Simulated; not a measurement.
**Band-structure calculation of LaGaO3 (part 2 of 2)**

The same run, continued: LaGaO3 (Pnma, 20 atoms in the cell); DFT r2SCAN, scalar-relativistic, plane waves, PAW, no spin polarisation; cutoff 500 eV, 4×4×4 k-mesh, Gaussian smearing of 0.02 eV. The structure derives from an entry of the Crystallography Open Database.

Geometry of the input (Å; fractional positions):
```
5.5864  0.0000  0.0000
0.0000  7.8781  0.0000
0.0000  0.0000  5.5598
La 0.9670  0.2500  0.0077
La 0.0330  0.7500  0.9923
La 0.5330  0.7500  0.5077
La 0.4670  0.2500  0.4923
Ga 0.0000  0.0000  0.5000
Ga 0.0000  0.5000  0.5000
Ga 0.5000  0.0000  0.0000
Ga 0.5000  0.5000  0.0000
O  0.7160  0.0411  0.2831
O  0.2840  0.5411  0.7169
O  0.7840  0.9589  0.7831
O  0.2160  0.4589  0.2169
O  0.2840  0.9589  0.7169
O  0.7160  0.4589  0.2831
O  0.2160  0.0411  0.2169
O  0.7840  0.5411  0.7831
O  0.5151  0.2500  0.9236
O  0.4849  0.7500  0.0764
O  -0.0151  0.7500  0.4236
O  1.0151  0.2500  0.5764
```

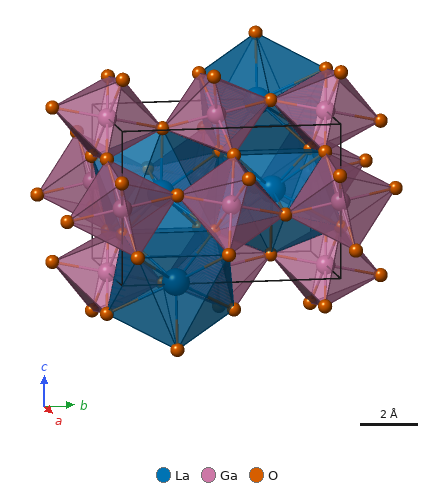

Figure 1. The structure as given in the input (polyhedral view of the cell of the calculation, seen slightly off an axis; polyhedra are completed across the faces of the cell).

### Log, continued
```
--- Stress (GPa, compression-positive) ---
       -4.762303       0.000000       0.000000
        0.000000      -4.880437       0.000000
        0.000000       0.000000      -4.862968
  P = ⅓ Tr σ = -4.8352 GPa (-48.352 kbar)
--- Band table (eV; the first three rows and the last of 27) ---
  k-point 0: bands = ["-20.6048", "-20.5424", "-20.4733", "-20.4288", "-8.5395", "-8.1078", "-7.8533", "-7.7163", "-7.6986", "-7.4782", "-7.2879", "-7.2290", "-7.2171", "-7.1476", "-7.0617", "-7.0544", "-4.1507", "-4.0364", "-3.9787", "-3.8580", "-3.6379", "-3.6359", "-3.6187", "-3.5997", "-3.5617", "-3.2210", "-3.1582", "-2.9494", "-2.9463", "-2.9427", "-2.8935", "-2.7201", "-2.6930", "-2.6870", "-2.6746", "-2.6559", "-2.6547", "-2.6466", "-2.6407", "-2.6324", "-2.6144", "-2.6136", "-2.6130", "-2.4511", "-2.4405", "-1.9188", "-1.8966", "-1.7984", "2.7498", "4.5713", "6.0291", "6.1090", "6.1470", "6.1536", "6.3184", "6.4190", "6.8584", "7.0289", "7.6418", "8.1062", "8.3109", "8.4980", "8.6168", "8.7015", "8.7151", "8.7635", "8.9274", "9.0409", "9.0555", "9.0643", "9.1811", "9.2559", "9.2731", "9.3988", "9.4961", "9.5674", "9.6915", "9.7635", "9.8154", "9.9440", "10.0143", "10.0384", "10.0573", "10.1177", "14.2379", "15.5316", "15.5785", "15.6453", "15.6773", "15.7157", "15.7257", "15.7665", "15.7721", "15.8054", "15.8144", "15.8152", "15.8276", "15.8499", "15.9034", "15.9391", "15.9512", "15.9561", "16.0124", "16.0308", "16.0315", "16.0605", "16.0656", "16.0970", "16.1321", "16.1488", "16.1489", "16.2119", "16.2291", "16.3079", "16.5481", "16.5876", "16.6361", "16.7190", "16.9262", "17.2432", "17.5134", "17.9183", "17.9945", "18.0087", "18.0593", "18.1174", "18.1211", "19.2275", "19.2301", "19.3556", "19.5228", "19.5300", "19.6341", "19.8052"]
  k-point 1: bands = ["-20.5849", "-20.5263", "-20.4903", "-20.4444", "-8.3976", "-8.2246", "-8.1722", "-7.7001", "-7.5532", "-7.4552", "-7.4486", "-7.2982", "-7.1636", "-7.1074", "-7.0954", "-7.0637", "-4.0518", "-3.9941", "-3.8518", "-3.7865", "-3.7178", "-3.6925", "-3.4843", "-3.4419", "-3.4056", "-3.2583", "-3.2196", "-2.9906", "-2.9097", "-2.8232", "-2.7041", "-2.6874", "-2.6869", "-2.6754", "-2.6703", "-2.6538", "-2.6527", "-2.6485", "-2.6453", "-2.6315", "-2.6244", "-2.6205", "-2.6185", "-2.5218", "-2.3620", "-2.0938", "-2.0106", "-1.8718", "3.0564", "4.6804", "4.9029", "5.6756", "6.2878", "6.5153", "6.5747", "6.7229", "7.2687", "7.5276", "7.5635", "7.7352", "7.8544", "8.4287", "8.4346", "8.5453", "8.6556", "8.7151", "8.7784", "8.8927", "8.9948", "9.0170", "9.1180", "9.2063", "9.3042", "9.4072", "9.4890", "9.5986", "9.6310", "9.6602", "9.7012", "9.8113", "9.9453", "9.9482", "10.0587", "10.1426", "14.7392", "15.5322", "15.6151", "15.6517", "15.7250", "15.7351", "15.7513", "15.7704", "15.7972", "15.8002", "15.8280", "15.8323", "15.8570", "15.8606", "15.8719", "15.8941", "15.9216", "15.9235", "15.9636", "15.9833", "15.9979", "16.0194", "16.0349", "16.0960", "16.1187", "16.1363", "16.1381", "16.1724", "16.2088", "16.4711", "16.7161", "16.9251", "16.9528", "17.0161", "17.4427", "17.4633", "17.7373", "17.7544", "17.9185", "18.0517", "18.1534", "18.5830", "18.5848", "18.6848", "19.0967", "19.2488", "19.2500", "19.3227", "19.5011", "19.6836"]
  k-point 2: bands = ["-20.5388", "-20.5388", "-20.4825", "-20.4825", "-8.3276", "-8.3276", "-8.0176", "-8.0176", "-7.6106", "-7.6106", "-7.3349", "-7.3349", "-7.1135", "-7.1135", "-7.0716", "-7.0716", "-3.9138", "-3.9138", "-3.8770", "-3.8770", "-3.6650", "-3.6650", "-3.3095", "-3.3095", "-3.2406", "-3.2406", "-3.1506", "-3.1506", "-2.7956", "-2.7956", "-2.6958", "-2.6958", "-2.6763", "-2.6763", "-2.6461", "-2.6461", "-2.6443", "-2.6443", "-2.6281", "-2.6281", "-2.6210", "-2.6210", "-2.4642", "-2.4642", "-2.3132", "-2.3132", "-2.0964", "-2.0964", "3.8487", "3.8487", "5.0101", "5.0101", "6.3410", "6.3410", "7.1897", "7.1897", "7.5981", "7.5981", "7.5992", "7.5992", "8.0372", "8.0372", "8.2262", "8.2262", "8.3180", "8.3180", "8.8924", "8.8924", "8.9263", "8.9263", "9.1235", "9.1235", "9.1705", "9.1705", "9.4801", "9.4801", "9.6438", "9.6438", "9.7012", "9.7012", "9.8734", "9.8734", "10.1752", "10.1752", "15.6109", "15.6109", "15.6837", "15.6837", "15.7315", "15.7315", "15.7407", "15.7407", "15.7717", "15.7717", "15.8293", "15.8293", "15.8547", "15.8547", "15.8577", "15.8577", "15.8990", "15.8990", "15.9447", "15.9447", "15.9628", "15.9628", "16.1130", "16.1130", "16.1142", "16.1142", "16.1922", "16.1922", "16.4786", "16.4786", "17.0277", "17.0277", "17.1317", "17.1317", "17.5286", "17.5286", "17.9583", "17.9583", "18.0706", "18.0706", "18.2001", "18.2001", "18.4820", "18.4820", "19.1928", "19.1928", "19.3667", "19.3667", "19.4928", "19.4928"]
  k-point 26: bands = ["-20.5086", "-20.5086", "-20.5086", "-20.5086", "-8.3195", "-8.3195", "-8.3195", "-8.3195", "-7.4487", "-7.4487", "-7.4487", "-7.4487", "-7.0485", "-7.0485", "-7.0485", "-7.0485", "-3.7070", "-3.7070", "-3.7070", "-3.7070", "-3.5202", "-3.5202", "-3.5202", "-3.5202", "-3.1598", "-3.1598", "-3.1598", "-3.1598", "-2.6767", "-2.6767", "-2.6767", "-2.6767", "-2.6675", "-2.6675", "-2.6675", "-2.6675", "-2.6512", "-2.6512", "-2.6512", "-2.6512", "-2.5852", "-2.5852", "-2.5852", "-2.5852", "-2.2538", "-2.2538", "-2.2538", "-2.2538", "4.9598", "4.9598", "4.9598", "4.9598", "6.3534", "6.3534", "6.3534", "6.3534", "7.4509", "7.4509", "7.4509", "7.4509", "7.8379", "7.8379", "7.8379", "7.8379", "8.4759", "8.4759", "8.4759", "8.4759", "8.9559", "8.9559", "8.9559", "8.9559", "9.1141", "9.1141", "9.1141", "9.1141", "9.6258", "9.6258", "9.6258", "9.6258", "10.0120", "10.0120", "10.0120", "10.0120", "15.6976", "15.6976", "15.6976", "15.6976", "15.7697", "15.7697", "15.7697", "15.7697", "15.8729", "15.8729", "15.8729", "15.8729", "15.9190", "15.9190", "15.9190", "15.9190", "15.9685", "15.9685", "15.9685", "15.9685", "16.0082", "16.0082", "16.0082", "16.0082", "16.0695", "16.0695", "16.0695", "16.0695", "17.3780", "17.3780", "17.3780", "17.3780", "17.7726", "17.7726", "17.7726", "17.7726", "18.0453", "18.0453", "18.0453", "18.0453", "18.4724", "18.4724", "18.4724", "18.4724", "19.2501", "19.2501", "19.2501", "19.2501", "19.9183", "19.9183"]
--- Löwdin populations: 20 sites ---
  site symbol       q [e]
     0     La      9.8160
     1     La      9.8160
     2     La      9.8160
     3     La      9.8160
     4     Ga     12.0544
     5     Ga     12.0544
     6     Ga     12.0544
     7     Ga     12.0544
     8      O      6.6688
     9      O      6.6688
    10      O      6.6688
    11      O      6.6688
    12      O      6.6688
    13      O      6.6688
    14      O      6.6688
    15      O      6.6688
    16      O      6.6606
    17      O      6.6606
    18      O      6.6606
    19      O      6.6606
  spilling = 0.003129 (of n_electrons = 168.000000)
```

### File populations.tsv
```
# site	symbol	l	j	q
# orbitals = lowdin
# n_electrons = 168.000000
# spilling = 0.003129
# projection_atom_La: [Kr 4d10] 4f0 5s2 5p6 5d1 6s2
0	La	0_5S	-	1.877347
0	La	0_6S	-	0.283489
0	La	1_5P	-	5.930868
0	La	2_5D	-	1.465459
0	La	3_4F	-	0.258806
1	La	0_5S	-	1.877347
1	La	0_6S	-	0.283489
1	La	1_5P	-	5.930868
1	La	2_5D	-	1.465459
1	La	3_4F	-	0.258806
2	La	0_5S	-	1.877347
2	La	0_6S	-	0.283489
2	La	1_5P	-	5.930868
2	La	2_5D	-	1.465459
2	La	3_4F	-	0.258806
3	La	0_5S	-	1.877347
3	La	0_6S	-	0.283489
3	La	1_5P	-	5.930868
3	La	2_5D	-	1.465459
3	La	3_4F	-	0.258806
4	Ga	0_4S	-	0.691669
4	Ga	1_4P	-	1.371834
4	Ga	2_3D	-	9.990867
5	Ga	0_4S	-	0.691669
5	Ga	1_4P	-	1.371834
5	Ga	2_3D	-	9.990867
6	Ga	0_4S	-	0.691669
6	Ga	1_4P	-	1.371834
6	Ga	2_3D	-	9.990867
7	Ga	0_4S	-	0.691669
7	Ga	1_4P	-	1.371834
7	Ga	2_3D	-	9.990867
8	O	0_2S	-	1.688598
8	O	1_2P	-	4.980200
9	O	0_2S	-	1.688598
9	O	1_2P	-	4.980200
10	O	0_2S	-	1.688598
10	O	1_2P	-	4.980200
11	O	0_2S	-	1.688598
11	O	1_2P	-	4.980200
12	O	0_2S	-	1.688598
12	O	1_2P	-	4.980200
13	O	0_2S	-	1.688598
13	O	1_2P	-	4.980200
14	O	0_2S	-	1.688598
14	O	1_2P	-	4.980200
15	O	0_2S	-	1.688598
15	O	1_2P	-	4.980200
16	O	0_2S	-	1.686827
16	O	1_2P	-	4.973818
17	O	0_2S	-	1.686827
17	O	1_2P	-	4.973818
18	O	0_2S	-	1.686827
18	O	1_2P	-	4.973818
19	O	0_2S	-	1.686827
19	O	1_2P	-	4.973818
```

### Results in brief

| quantity | value |
| --- | --- |
| outcome | converged |
| space group (tolerance 0.01 Å) | Pnma (62) |
| electrons treated | 168 |
| free energy | −47070.7075 eV |
| Fermi energy | 12.232 eV |
| gap on the k-point mesh | 4.01 eV |
| gap on the band path | 4.01 eV |
| pressure | −4.84 GPa |
| largest force (length of the vector) | 0.153 eV/Å |
| hardware | 8 threads of Intel Xeon (Sapphire Rapids), 64 GiB of memory available, shared host |
| wall time | 53 s (CPU time 6.6 min) |
| peak memory | 4.2 GiB |
